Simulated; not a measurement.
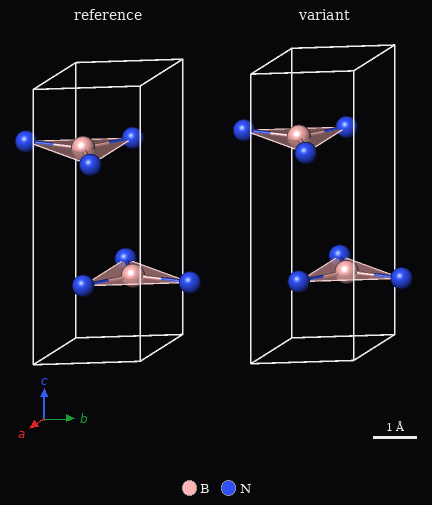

Left: a symmetric starting cell of BN. Right: the same structure after one change, at the same scale. Style: polyhedral. Shown: the cell of the calculation, slightly off an axis.

All numbers below come from DFT PBE, scalar-relativistic, plane waves, PAW. Settings: plane-wave cutoff 420 eV; k-point mesh 12 × 12 × 4; occupations gaussian; smearing width 0.02 eV; no spin polarisation.

Q: What was changed?

A: The cell is strained by +5.2 % along c and −3.8 % across it (volume −2.7 %), the atoms keeping their fractional coordinates. No relaxation follows. The starting cell wasn't computed here and needn't be at equilibrium, so the pressure needn't be due to the change alone.

Q: How do the computed properties respond?

A: Near-neighbour distances before and after: B–N 1.446 → 1.391 Å. The space group stays P6_3/mmc (No. 194). The pressure is 34.5 GPa (not all of it need come from the change, since the unchanged cell can be under pressure at this level too). The principal stresses (compression positive) are 1.7 GPa along c and 50.9 GPa across it. All forces vanish by symmetry.

Run time: the PBE single point behind this (4 atoms in its input) took 2.9 s (wall time) on one thread (processor not recorded). Launch command: `dft run input.yaml --threads 1 --pin off --max-ram 1331MiB --backend cpu --events-out ev --progress --plain --runs-dir out`. The program was a development build.
